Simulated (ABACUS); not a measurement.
# Si2Mo (I4/mmm) in ABACUS: further runs, part 2 of 2

ABACUS 3.10.1.

### 3 Equation of state, PBE, 12.88 Å³/atom (volume scaled by 0.96)

INPUT reads:

```
INPUT_PARAMETERS
suffix              Si2Mo
calculation         scf
basis_type          lcao
pseudo_dir          ./
orbital_dir         ./
symmetry            1
dft_functional      pbe
ecutwfc             100
pseudo_rcut         10
nspin               1
nbands              15
ks_solver           genelpa
smearing_method     fd
smearing_sigma      0.00367493
scf_thr             1e-07
scf_nmax            100
mixing_type         broyden
mixing_beta         0.7
cal_force           1
cal_stress          1
out_mul             1
```

STRU reads:

```
ATOMIC_SPECIES
Mo 95.9500 Mo.upf
Si 28.0850 Si.upf

NUMERICAL_ORBITAL
Mo_confined-atom_7au_4s3p3d1f.orb
Si_confined-atom_7au_3s3p2d1f.orb

LATTICE_CONSTANT
1.8897261246

LATTICE_VECTORS
-1.5783757276 1.5783757276 3.8773786233
1.5783757276 -1.5783757276 3.8773786233
1.5783757276 1.5783757276 -3.8773786233

ATOMIC_POSITIONS
Direct

Mo
0.0
1
0.0000000000 0.0000000000 0.0000000000 1 1 1

Si
0.0
2
0.6670000000 0.6670000000 0.0000000000 1 1 1
0.3330000000 0.3330000000 0.0000000000 1 1 1
```

KPT reads:

```
K_POINTS
0
Gamma
12 12 12 0 0 0
```

Potentials or basis: PseudoDojo NC SR 0.4.1 PBE standard, TZDP LCAO (the cutoffs set its grid).

On the command line:

```bash
OMP_NUM_THREADS=1 mpirun -np 4 abacus > log
```

Run time: 28 s. Hardware: 4 MPI ranks of AMD EPYC 7B13 (Zen 3), shared host; peak memory 0.68 GiB.

The run converged. Its results:

* Free energy: -2143.9920 eV
* Pressure: 12.3 GPa
* Largest force: 0.206 eV/Å
* Band gap on the k mesh: none (metal or under the smearing width)
* Mulliken charges: Mo +0.32; Si -0.16 e

Caveat: the atomic orbitals were generated for these runs and aren't a published set; Mulliken charges move with the basis; the basis of atomic orbitals isn't converged, which shifts pressures, moduli and gaps.

### 4 Equation of state, PBE, 13.15 Å³/atom (volume scaled by 0.98)

INPUT is that of step 3.

Changes to STRU since step 3:

```diff
@@ -12,5 +12,5 @@
 LATTICE_VECTORS
--1.5783757276 1.5783757276 3.8773786233
-1.5783757276 -1.5783757276 3.8773786233
-1.5783757276 1.5783757276 -3.8773786233
+-1.5892614214 1.5892614214 3.9041200105
+1.5892614214 -1.5892614214 3.9041200105
+1.5892614214 1.5892614214 -3.9041200105
```

KPT is that of step 3.

On the command line:

```bash
OMP_NUM_THREADS=1 mpirun -np 4 abacus > log
```

Run time: 32 s. Hardware: 4 MPI ranks of AMD EPYC 7B13 (Zen 3), shared host; peak memory 0.68 GiB.

Results (log left out):

- Free energy: -2144.0405 eV
- Pressure: 7.1 GPa
- Largest force: 0.239 eV/Å
- Band gap on the k mesh: none (metal or under the smearing width)
- Mulliken charges: Mo +0.33; Si -0.16 e

Caveat: the atomic orbitals were generated for these runs and aren't a published set; Mulliken charges move with the basis; the basis of atomic orbitals isn't converged, which shifts pressures, moduli and gaps.

### 5 Equation of state, PBE, 13.42 Å³/atom

INPUT is that of step 4.

Changes to STRU since step 4:

```diff
@@ -12,5 +12,5 @@
 LATTICE_VECTORS
--1.5892614214 1.5892614214 3.9041200105
-1.5892614214 -1.5892614214 3.9041200105
-1.5892614214 1.5892614214 -3.9041200105
+-1.6000000000 1.6000000000 3.9305000000
+1.6000000000 -1.6000000000 3.9305000000
+1.6000000000 1.6000000000 -3.9305000000
```

KPT is that of step 4.

On the command line:

```bash
OMP_NUM_THREADS=1 mpirun -np 4 abacus > log
```

Wall time 34 s (4 MPI ranks of AMD EPYC 7B13 (Zen 3), shared host); peak memory 0.68 GiB.

It converged, with:

| Property | Result |
| --- | --- |
| Free energy | -2144.0644 eV |
| Pressure | 2.5 GPa |
| Largest force | 0.271 eV/Å |
| Band gap on the k mesh | none (metal or under the smearing width) |
| Mulliken charges | Mo +0.33; Si -0.16 e |

Caveat: the atomic orbitals were generated for these runs and aren't a published set; Mulliken charges move with the basis; the basis of atomic orbitals isn't converged, which shifts pressures, moduli and gaps.

### 6 Equation of state, PBE, 13.68 Å³/atom (volume scaled by 1.02)

INPUT is that of step 5.

Changes to STRU since step 5:

```diff
@@ -12,5 +12,5 @@
 LATTICE_VECTORS
--1.6000000000 1.6000000000 3.9305000000
-1.6000000000 -1.6000000000 3.9305000000
-1.6000000000 1.6000000000 -3.9305000000
+-1.6105963353 1.6105963353 3.9565305599
+1.6105963353 -1.6105963353 3.9565305599
+1.6105963353 1.6105963353 -3.9565305599
```

KPT is that of step 5.

Potentials or basis: PseudoDojo NC SR 0.4.1 PBE standard, TZDP LCAO (the cutoffs set its grid).

On the command line:

```bash
OMP_NUM_THREADS=1 mpirun -np 4 abacus > log
```

Run time: 31 s. Hardware: 4 MPI ranks of AMD EPYC 7B13 (Zen 3), shared host; peak memory 0.68 GiB.

Results (log left out):

- Free energy: -2144.0664 eV
- Pressure: -1.6 GPa
- Largest force: 0.302 eV/Å
- Band gap on the k mesh: none (metal or under the smearing width)
- Mulliken charges: Mo +0.32; Si -0.16 e

Caveat: the atomic orbitals were generated for these runs and aren't a published set; Mulliken charges move with the basis; the basis of atomic orbitals isn't converged, which shifts pressures, moduli and gaps.

### 7 Equation of state, PBE, 13.95 Å³/atom (volume scaled by 1.04)

INPUT is that of step 6.

Changes to STRU since step 6:

```diff
@@ -12,5 +12,5 @@
 LATTICE_VECTORS
--1.6105963353 1.6105963353 3.9565305599
-1.6105963353 -1.6105963353 3.9565305599
-1.6105963353 1.6105963353 -3.9565305599
+-1.6210550461 1.6210550461 3.9822230367
+1.6210550461 -1.6210550461 3.9822230367
+1.6210550461 1.6210550461 -3.9822230367
```

KPT is that of step 6.

On the command line:

```bash
OMP_NUM_THREADS=1 mpirun -np 4 abacus > log
```

Wall time 32 s (4 MPI ranks of AMD EPYC 7B13 (Zen 3), shared host); peak memory 0.68 GiB.

It converged, with:

```
Free energy            : -2144.0487 eV
Pressure               : -5.3 GPa
Largest force          : 0.330 eV/Å
Band gap on the k mesh : none (metal or under the smearing width)
Mulliken charges       : Mo +0.31; Si -0.15 e
```

Caveat: the atomic orbitals were generated for these runs and aren't a published set; Mulliken charges move with the basis; the basis of atomic orbitals isn't converged, which shifts pressures, moduli and gaps.

### 8 Equation of state, PBE, 14.22 Å³/atom (volume scaled by 1.06)

INPUT is that of step 7.

Changes to STRU since step 7:

```diff
@@ -12,5 +12,5 @@
 LATTICE_VECTORS
--1.6210550461 1.6210550461 3.9822230367
-1.6210550461 -1.6210550461 3.9822230367
-1.6210550461 1.6210550461 -3.9822230367
+-1.6313805159 1.6313805159 4.0075881985
+1.6313805159 -1.6313805159 4.0075881985
+1.6313805159 1.6313805159 -4.0075881985
```

KPT is that of step 7.

On the command line:

```bash
OMP_NUM_THREADS=1 mpirun -np 4 abacus > log
```

It took 32 s on 4 MPI ranks of AMD EPYC 7B13 (Zen 3), shared host; peak memory 0.68 GiB.

It converged, with:

```yaml
Free_energy: -2144.0133 eV
Pressure: -8.7 GPa
Largest_force: 0.358 eV/Å
Band_gap_on_the_k_mesh: none (metal or under the smearing width)
Mulliken_charges: Mo +0.29; Si -0.14 e
```

Caveat: the atomic orbitals were generated for these runs and aren't a published set; Mulliken charges move with the basis; the basis of atomic orbitals isn't converged, which shifts pressures, moduli and gaps.

### 9 Equation of state, PBE

Potentials or basis: PseudoDojo NC SR 0.4.1 PBE standard, TZDP LCAO (the cutoffs set its grid).

No new run: the results of the series are fitted here.

Results:

```
Equilibrium volume                        : 13.58 Å³/atom
Bulk modulus at fixed shape and positions : 207 GPa
Pressure derivative of the bulk modulus   : 4.4
```

Energy against volume, from the lowest point:
```tsv
volume (Å³/atom)	energy (meV/atom)
12.611	50.05
12.879	24.82
13.148	8.66
13.416	0.69
13.684	0.00
13.953	5.91
14.221	17.71
```

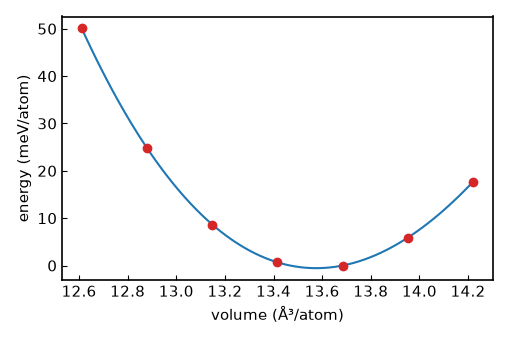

Energy against volume with the fitted curve.

Caveat: the atomic orbitals were generated for these runs and aren't a published set; the cell was scaled at fixed shape and fractional positions, which overstates the stiffness of a crystal with free parameters, most of all of layers and chains; the basis of atomic orbitals isn't converged, which shifts pressures, moduli and gaps.
